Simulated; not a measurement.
System: NbRu$_{3}$.

Space group Pm-3m; the calculation finds a residual pressure of about 3 GPa at this fixed cell.

```cif
data_structure
_symmetry_space_group_name_H-M 'P 1'
_symmetry_Int_Tables_number 1
_cell_length_a 3.8800
_cell_length_b 3.8800
_cell_length_c 3.8800
_cell_angle_alpha 90.000
_cell_angle_beta 90.000
_cell_angle_gamma 90.000
_cell_volume 58.41
loop_
_atom_site_label
_atom_site_type_symbol
_atom_site_fract_x
_atom_site_fract_y
_atom_site_fract_z
_atom_site_occupancy
Nb1 Nb 0.00000 0.00000 0.00000 1
Ru1 Ru 0.00000 0.50000 0.50000 1
Ru2 Ru 0.50000 0.00000 0.50000 1
Ru3 Ru 0.50000 0.50000 0.00000 1
```

All numbers below come from DFT PBE, scalar-relativistic, plane waves, PAW.

### Which states lie at the band edges, or at the Fermi level if it is a metal?

The calculation finds no gap at the Fermi level.
The states at the Fermi level: Ru 4d (75 %) and Nb 4d (15 %) by Löwdin projection on a minimal orbital set; in space Ru about 90 % and Nb about 10 %.

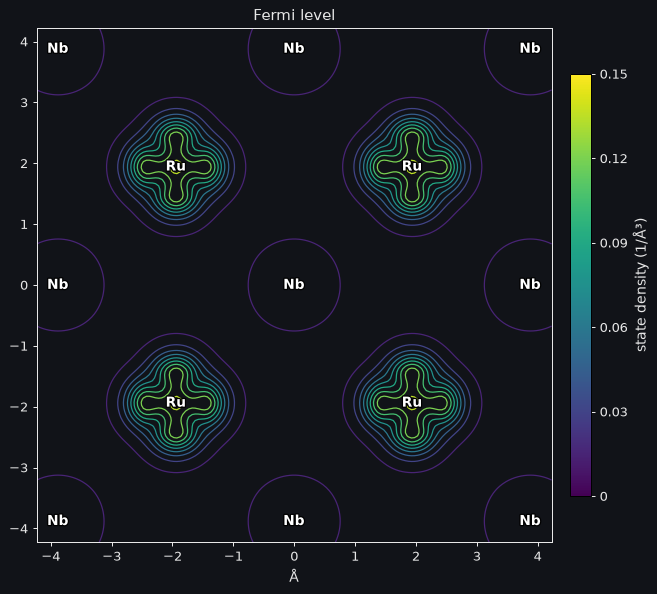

Computed densities of these states (window −0.25 to +0.25 eV about the Fermi level) on the (100) plane of the conventional cell.

In a PAW calculation such maps are meaningful between the atoms, not at the nuclei.

Of two timed runs behind this (inputs of 4 atoms), the shorter took 15 s of wall time and the longer 38 s, on one thread of Arm Neoverse N1. Launch command: `dft run input.yaml --threads 1 --pin off --max-ram 2560MiB --backend cpu --events-out ev --progress --plain --runs-dir out`. The hosts were shared, so the times are rough. The program was a development build.
